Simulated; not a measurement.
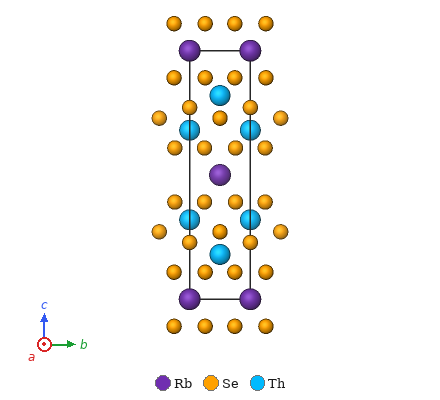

RbTh2Se6 (Immm, No. 71): coordinates from a relaxation at fixed volume with DFT PBE, scalar-relativistic, plane waves, PAW.

```xyz
18
Lattice="4.2525 0.0000 0.0000 0.0000 5.6162 0.0000 0.0000 0.0000 22.9910" Properties=species:S:1:pos:R:3 pbc="T T T"
Rb    0.0000    0.0000    0.0000
Se    2.1263    1.4388   20.4877
Se    2.1263    2.8081   16.7503
Se    0.0000    4.2470   13.9989
Se    2.1263    4.1774   20.4877
Se    0.0000    1.3693   13.9989
Se    0.0000    0.0000   17.7362
Th    0.0000    2.8081   18.8469
Th    2.1263    0.0000   15.6396
Rb    2.1263    2.8081   11.4955
Se    0.0000    4.2470    8.9921
Se    0.0000    0.0000    5.2548
Se    2.1263    1.4388    2.5034
Se    0.0000    1.3693    8.9921
Se    2.1263    4.1774    2.5034
Se    2.1263    2.8081    6.2407
Th    2.1263    0.0000    7.3514
Th    0.0000    2.8081    4.1441
```

**What will a Z-contrast image along [100] show? Simulation: incoherent imaging, intensity Z^1.8 per atom, probe width 1.30 Å, thin sample. The probe carries 15 % of its weight in a tail 2.5 times as wide.**

The columns repeat on a centred rectangular net of 5.62 × 22.99 Å (plane group c2mm). The brightest columns hold 1 Th per repeat; in falling brightness follow 1 Rb (about 20 %), 1 Se (about 20 %). Brightness is counted from the darkest point of the image. The closest visible columns (Se and Th) are 2.10 Å apart in projection. Along the beam the structure repeats every 4.25 Å.

```
column  atoms along the beam per repeat  peak brightness
    Th                             1 Th            100 %
    Rb                             1 Rb             20 %
    Se                             1 Se             20 %
```

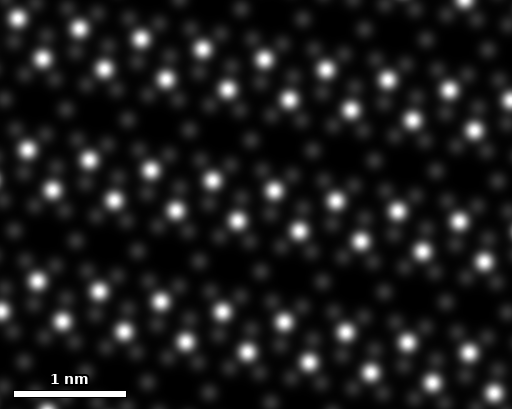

The simulated image.

A run of the PBE fixed-volume relaxation behind this (9 atoms in its input) took 2.7 min of wall time on 4 threads of Intel Xeon Platinum 8259CL (Skylake/Cascade Lake), with a peak memory of 1.8 GiB. The command was `dft run input.yaml --threads 4 --pin off --max-ram 6144MiB --backend cpu --events-out ev --progress --plain --runs-dir out`. The host was shared, and the program was a development build.
